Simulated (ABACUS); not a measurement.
# Band-structure run, with input and output: FeS$_{2}$ (part 1 of 3)

System: FeS$_{2}$ (Pnnm, 6 atoms in the cell).
Method: Kohn-Sham DFT of a periodic cell, PBEsol, SG15 ONCV 1.2 PBE, spin-polarised (ABACUS 3.10.1).

The structure derives from an entry of the Crystallography Open Database.

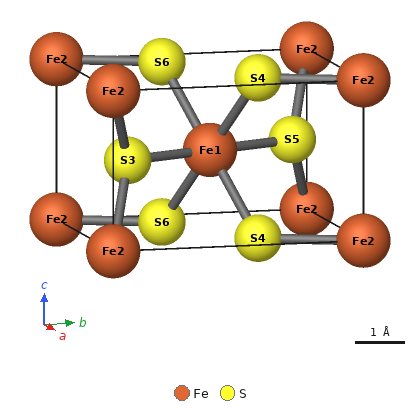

Figure 1. The structure (ball-and-stick view of the cell of the calculation, seen slightly off an axis; atoms are numbered from 1 in the order of the input). An atom can appear more than once, as a periodic image. Near neighbours in the periodic cell (some may lie outside the picture): Fe has 6 S at 2.21 to 2.24 Å; S has 3 Fe at 2.21 to 2.24 Å and 1 S at 2.25 Å.

**Input file**
```
INPUT_PARAMETERS
suffix              FeS2
calculation         scf
basis_type          pw
pseudo_dir          ./
symmetry            1
dft_functional      pbesol
ecutwfc             90
pseudo_rcut         7
nspin               2
nbands              43
ks_solver           dav
smearing_method     fd
smearing_sigma      0.00367493
scf_thr             1e-08
scf_nmax            100
mixing_type         broyden
mixing_beta         0.4
cal_force           1
cal_stress          1
out_chg             1
kpar                4
```

**File STRU**
```
ATOMIC_SPECIES
Fe 55.8450 Fe_ONCV_PBE-1.2.upf
S 32.0600 S_ONCV_PBE-1.2.upf

LATTICE_CONSTANT
1.8897261246

LATTICE_VECTORS
4.4400000000 0.0000000000 0.0000000000
0.0000000000 5.3900000000 0.0000000000
0.0000000000 0.0000000000 3.3700000000

ATOMIC_POSITIONS
Direct

Fe
0.0
2
0.5000000000 0.5000000000 0.5000000000 1 1 1 mag 3
0.0000000000 0.0000000000 0.0000000000 1 1 1 mag 3

S
0.0
4
0.7030000000 0.1250000000 0.5000000000 1 1 1 mag 0
0.7970000000 0.6250000000 0.0000000000 1 1 1 mag 0
0.2970000000 0.8750000000 0.5000000000 1 1 1 mag 0
0.2030000000 0.3750000000 0.0000000000 1 1 1 mag 0
```

**File KPT**
```
K_POINTS
0
Gamma
5 4 6 0 0 0
```

Machine: 4 threads of Intel Xeon (Sapphire Rapids), 32 GiB of memory available, shared host.

Command:
```bash
OMP_NUM_THREADS=1 mpirun -np 4 abacus > log
```

**What the program printed**
```
ABACUS v3.10.1

               Atomic-orbital Based Ab-initio Computation at UStc

 ------------------------------------------------------------------------------------

 READING GENERAL INFORMATION
                           global_out_dir = OUT.FeS2/
                           global_in_card = INPUT
                               pseudo_dir = ./
                              orbital_dir =
                                    DSIZE = 4
                                    GSIZE = 1

 READING UNITCELL INFORMATION
                                    ntype = 2
                  lattice constant (Bohr) = 1.88973
              lattice constant (Angstrom) = 1

 READING ATOM TYPE 1
                               atom label = Fe
                      L=0, number of zeta = 1
                      L=1, number of zeta = 1
                      L=2, number of zeta = 1
             number of atom for this type = 2
               magnetization of element 1 = 3

 READING ATOM TYPE 2
                               atom label = S
                      L=0, number of zeta = 1
                      L=1, number of zeta = 1
                      L=2, number of zeta = 1
             number of atom for this type = 4
               magnetization of element 2 = 0

                        TOTAL ATOM NUMBER = 6
DIRECT COORDINATES
    atom                   x                   y                   z     mag                  vx                  vy                  vz
taud_Fe1            0.5000000000        0.5000000000        0.5000000000  3.0000        0.0000000000        0.0000000000        0.0000000000
taud_Fe2            0.0000000000        0.0000000000        0.0000000000  3.0000        0.0000000000        0.0000000000        0.0000000000
taud_S1            0.7030000000        0.1250000000        0.5000000000  0.0000        0.0000000000        0.0000000000        0.0000000000
taud_S2            0.7970000000        0.6250000000        0.0000000000  0.0000        0.0000000000        0.0000000000        0.0000000000
taud_S3            0.2970000000        0.8750000000        0.5000000000  0.0000        0.0000000000        0.0000000000        0.0000000000
taud_S4            0.2030000000        0.3750000000        0.0000000000  0.0000        0.0000000000        0.0000000000        0.0000000000

                          Volume (Bohr^3) = 544.25
                             Volume (A^3) = 80.6494

 Lattice vectors: (Cartesian coordinate: in unit of a_0)
                +4.44                  +0                  +0
                   +0               +5.39                  +0
                   +0                  +0               +3.37
 Reciprocal vectors: (Cartesian coordinate: in unit of 2 pi/a_0)
            +0.225225                  -0                  +0
                   -0           +0.185529                  -0
                   +0                  -0           +0.296736
 The esolver type has been set to : ksdft_pw

                PAO radial cut off (Bohr) = 7

 Read in pseudopotential file is Fe_ONCV_PBE-1.2.upf
                     pseudopotential type = NC
          exchange-correlation functional = PBE
                 nonlocal core correction = 0
                        valence electrons = 16
                                     lmax = 2
                           number of zeta = 0
                     number of projectors = 6
                           L of projector = 0
                           L of projector = 0
                           L of projector = 1
                           L of projector = 1
                           L of projector = 2
                           L of projector = 2
 XC functional updated to : pbesol
          exchange-correlation functional = PBESOL
                PAO radial cut off (Bohr) = 7

 Read in pseudopotential file is S_ONCV_PBE-1.2.upf
                     pseudopotential type = NC
          exchange-correlation functional = PBE
                 nonlocal core correction = 0
                        valence electrons = 6
                                     lmax = 1
                           number of zeta = 0
                     number of projectors = 4
                           L of projector = 0
                           L of projector = 0
                           L of projector = 1
                           L of projector = 1
 XC functional updated to : pbesol
          exchange-correlation functional = PBESOL
     initial pseudo atomic orbital number = 0
 The readin total magnetization is 6

 SETUP THE ELECTRONS NUMBER
            electron number of element Fe = 16
      total electron number of element Fe = 32
             electron number of element S = 6
       total electron number of element S = 24
            AUTOSET number of electrons:  = 56
                           occupied bands = 28
                                   NBANDS = 43
                                   NLOCAL = 54

%%%%%%%%%%%%%%%%%%%%%%%%%%%%%%%%%%%%%%%%%%%%%%%%%%%%%%%%%%%%%%%%%%%%%%%%%%%%%%%%%%%%%%%%%%%%%%%%%%%%%%%%%%
 Warning: the number of valence electrons in pseudopotential > 8 for Fe: [Ar] 3d6 4s2
 Pseudopotentials with additional electrons can yield (more) accurate outcomes, but may be less efficient.
 If you're confident that your chosen pseudopotential is appropriate, you can safely ignore this warning.
%%%%%%%%%%%%%%%%%%%%%%%%%%%%%%%%%%%%%%%%%%%%%%%%%%%%%%%%%%%%%%%%%%%%%%%%%%%%%%%%%%%%%%%%%%%%%%%%%%%%%%%%%%

 SETUP THE PLANE WAVE BASIS
 energy cutoff for charge/potential (unit:Ry) = 360
            fft grid for charge/potential = [ 54, 64, 40 ]
                        fft grid division = [ 1, 1, 1 ]
        big fft grid for charge/potential = [ 54, 64, 40 ]
                                     nbxx = 138240
                                     nrxx = 138240

 SETUP PLANE WAVES FOR CHARGE/POTENTIAL
                    number of plane waves = 62765
                         number of sticks = 2443

 PARALLEL PW FOR CHARGE/POTENTIAL
     PROC   COLUMNS(POT)             PW
        1           2443          62765
 --------------- sum -------------------
        1           2443          62765
                            number of |g| = 8595
                                  max |g| = 32.558
                                  min |g| = 0

----------- Double Check Mixing Parameters Begin ------------
mixing_type: broyden
mixing_beta: 0.4
mixing_gg0: 1
mixing_gg0_min: 0.1
mixing_beta_mag: 1.6
mixing_gg0_mag: 0
mixing_ndim: 8
----------- Double Check Mixing Parameters End ------------

 LATTICE VECTORS: (CARTESIAN COORDINATE: IN UNIT OF A0)
                +4.44                  +0                  +0
                   +0               +5.39                  +0
                   +0                  +0               +3.37
                       right hand lattice = 1
                                   NORM_A = 4.44
                                   NORM_B = 5.39
                                   NORM_C = 3.37
                           ALPHA (DEGREE) = 90
                           BETA  (DEGREE) = 90
                           GAMMA (DEGREE) = 90

 The lattice vectors have been changed (STRU_SIMPLE.cif)

(for optimal symmetric configuration:)
                             BRAVAIS TYPE = 8
                     BRAVAIS LATTICE NAME = 08. Orthorhombic P(simple)
                                    ibrav = 8
                                    IBRAV = 8
                                  BRAVAIS = SIMPLE ORTHORHOMBIC CELL
                       LATTICE CONSTANT A = 3.37
                                B/A RATIO = 1.31751
                                C/A RATIO = 1.59941
Original cell was already a primitive cell.
                        ROTATION MATRICES = 8
              PURE POINT GROUP OPERATIONS = 4
                   SPACE GROUP OPERATIONS = 8
                                       C2 = 1
                                       C3 = 0
                                       C4 = 0
                                       C6 = 0
                                       S1 = 1
                                       S3 = 0
                                       S4 = 0
                                       S6 = 0
                              POINT GROUP = C_2h
                                       C2 = 3
                                       C3 = 0
                                       C4 = 0
                                       C6 = 0
                                       S1 = 3
                                       S3 = 0
                                       S4 = 0
                                       S6 = 0
               POINT GROUP IN SPACE GROUP = D_2h

 SETUP K-POINTS
                                    nspin = 2
                   Input type of k points = Monkhorst-Pack(Gamma)
                                   nkstot = 120
                       right hand lattice = 1
(for reciprocal lattice: )
                             BRAVAIS TYPE = 8
                     BRAVAIS LATTICE NAME = 08. Orthorhombic P(simple)
                                    ibrav = 8
                       right hand lattice = 1
(for k-lattice: )
                             BRAVAIS TYPE = 8
                     BRAVAIS LATTICE NAME = 08. Orthorhombic P(simple)
                                    ibrav = 8
                       right hand lattice = 1
                        ROTATION MATRICES = 8
                               nkstot_ibz = 36
K-POINTS REDUCTION ACCORDING TO SYMMETRY
     IBZ    DIRECT_X    DIRECT_Y    DIRECT_Z  WEIGHT  ibz2bz
       1  0.00000000  0.00000000  0.00000000  0.0083       0
       2  0.20000000  0.00000000  0.00000000  0.0167       1
       3  0.40000000  0.00000000  0.00000000  0.0167       2
       4  0.00000000  0.25000000  0.00000000  0.0167       5
       5  0.20000000  0.25000000  0.00000000  0.0333       6
       6  0.40000000  0.25000000  0.00000000  0.0333       7
       7  0.00000000  0.50000000  0.00000000  0.0083      10
       8  0.20000000  0.50000000  0.00000000  0.0167      11
       9  0.40000000  0.50000000  0.00000000  0.0167      12
      10  0.00000000  0.00000000  0.16666667  0.0167      20
      11  0.20000000  0.00000000  0.16666667  0.0333      21
      12  0.40000000  0.00000000  0.16666667  0.0333      22
      13  0.00000000  0.25000000  0.16666667  0.0333      25
      14  0.20000000  0.25000000  0.16666667  0.0667      26
      15  0.40000000  0.25000000  0.16666667  0.0667      27
      16  0.00000000  0.50000000  0.16666667  0.0167      30
      17  0.20000000  0.50000000  0.16666667  0.0333      31
      18  0.40000000  0.50000000  0.16666667  0.0333      32
      19  0.00000000  0.00000000  0.33333333  0.0167      40
      20  0.20000000  0.00000000  0.33333333  0.0333      41
      21  0.40000000  0.00000000  0.33333333  0.0333      42
      22  0.00000000  0.25000000  0.33333333  0.0333      45
      23  0.20000000  0.25000000  0.33333333  0.0667      46
      24  0.40000000  0.25000000  0.33333333  0.0667      47
      25  0.00000000  0.50000000  0.33333333  0.0167      50
      26  0.20000000  0.50000000  0.33333333  0.0333      51
      27  0.40000000  0.50000000  0.33333333  0.0333      52
      28  0.00000000  0.00000000  0.50000000  0.0083      60
      29  0.20000000  0.00000000  0.50000000  0.0167      61
      30  0.40000000  0.00000000  0.50000000  0.0167      62
[... 6 further k points ...]

                               nkstot now = 36
[... K-POINTS DIRECT COORDINATES: 36 rows ...]

           k-point number in this process = 9
       minimum distributed K point number = 9
[... stars of the k points ...]
                             nks(nspin=2) = 18
                          nkstot(nspin=2) = 72

[... K-POINTS CARTESIAN COORDINATES: 18 rows ...]

[... K-POINTS DIRECT COORDINATES: 18 rows ...]

 SETUP PLANE WAVES FOR WAVE FUNCTIONS
     energy cutoff for wavefunc (unit:Ry) = 90
              fft grid for wave functions = [ 54, 64, 40 ]
                    number of plane waves = 8907
                         number of sticks = 667

 PARALLEL PW FOR WAVE FUNCTIONS
     PROC   COLUMNS(POT)             PW
        1            667           8907
 --------------- sum -------------------
        1            667           8907

 SETUP NONLOCAL PSEUDOPOTENTIALS IN PLANE WAVE BASIS
 Fe non-local projectors:
 projector 1 L=0
 projector 2 L=0
 projector 3 L=1
 projector 4 L=1
 projector 5 L=2
 projector 6 L=2
 S non-local projectors:
 projector 1 L=0
 projector 2 L=0
 projector 3 L=1
 projector 4 L=1
      TOTAL NUMBER OF NONLOCAL PROJECTORS = 68

 Init Non-Local PseudoPotential table :
 Init Non-Local-Pseudopotential done.

                                     npwx = 7868

 -------------------------------------------
 SELF-CONSISTENT
 -------------------------------------------
                                 init_chg = atomic

 PW ALGORITHM --------------- ION=   1  ELEC=   1--------------------------------

          total magnetism (Bohr mag/cell) = 1.48846
       absolute magnetism (Bohr mag/cell) = 2.95458
                        nelec for spin up = 28.7442
                      nelec for spin down = 27.2558

 Density error is 0.567783806755
                          Error Threshold = 0.01
----------------------------------------------------------
     Energy           Rydberg                 eV
----------------------------------------------------------
 E_KohnSham     -554.4811345564      -7544.1028634711
 E_Harris       -544.7201625122      -7411.2980256516
 E_Fermi        0.9501800974         12.9278634502
----------------------------------------------------------

 PW ALGORITHM --------------- ION=   1  ELEC=   2--------------------------------
          total magnetism (Bohr mag/cell) = -2.91815500775e-06
       absolute magnetism (Bohr mag/cell) = 0.70317513232
                        nelec for spin up = 27.9999985409
                      nelec for spin down = 28.0000014591

 Density error is 0.362629886606
                          Error Threshold = 0.00101389965492
----------------------------------------------------------
     Energy           Rydberg                 eV
----------------------------------------------------------
 E_KohnSham     -554.6849821582      -7546.8763523800
 E_Harris       -566.3932846595      -7706.1759803049
 E_Fermi        1.0048379981         13.6715223412
----------------------------------------------------------

 PW ALGORITHM --------------- ION=   1  ELEC=   3--------------------------------
          total magnetism (Bohr mag/cell) = 0.000198353009379
       absolute magnetism (Bohr mag/cell) = 0.29996481438
                        nelec for spin up = 28.0000991765
                      nelec for spin down = 27.9999008235

 Density error is 0.139888539452
                          Error Threshold = 0.00064755336894
----------------------------------------------------------
     Energy           Rydberg                 eV
----------------------------------------------------------
 E_KohnSham     -554.7213599219      -7547.3712972464
 E_Harris       -547.7596798705      -7452.6527808952
 E_Fermi        0.9528384298         12.9640319193
----------------------------------------------------------

 PW ALGORITHM --------------- ION=   1  ELEC=   4--------------------------------
          total magnetism (Bohr mag/cell) = -4.1716243773e-06
       absolute magnetism (Bohr mag/cell) = 0.0959713672205
                        nelec for spin up = 27.9999979142
                      nelec for spin down = 28.0000020858

 Density error is 0.0179169043478
                          Error Threshold = 0.000249800963307
----------------------------------------------------------
     Energy           Rydberg                 eV
----------------------------------------------------------
 E_KohnSham     -554.7389260145      -7547.6102961980
 E_Harris       -556.4955720255      -7571.5106913163
 E_Fermi        0.9834025726         13.3798784159
----------------------------------------------------------

 PW ALGORITHM --------------- ION=   1  ELEC=   5--------------------------------
          total magnetism (Bohr mag/cell) = -7.69371567454e-05
       absolute magnetism (Bohr mag/cell) = 0.0830195805802
                        nelec for spin up = 27.9999615314
                      nelec for spin down = 28.0000384686

 Density error is 0.00203924578652
                          Error Threshold = 3.19944720497e-05
----------------------------------------------------------
     Energy           Rydberg                 eV
----------------------------------------------------------
 E_KohnSham     -554.7403051532      -7547.6290603422
 E_Harris       -555.1738668728      -7553.5279701638
 E_Fermi        0.9796512134         13.3288385555
----------------------------------------------------------

 PW ALGORITHM --------------- ION=   1  ELEC=   6--------------------------------
          total magnetism (Bohr mag/cell) = 4.06859754517e-05
       absolute magnetism (Bohr mag/cell) = 0.0419163128233
                        nelec for spin up = 28.000020343
                      nelec for spin down = 27.999979657

 Density error is 0.000354537632139
                          Error Threshold = 3.64151033308e-06
```

Time and hardware: the PBEsol band structure behind this (6 atoms in its input) took 1.7 min on 4 MPI ranks of Intel Xeon Platinum 8488C (Sapphire Rapids). The machine was shared with other jobs.
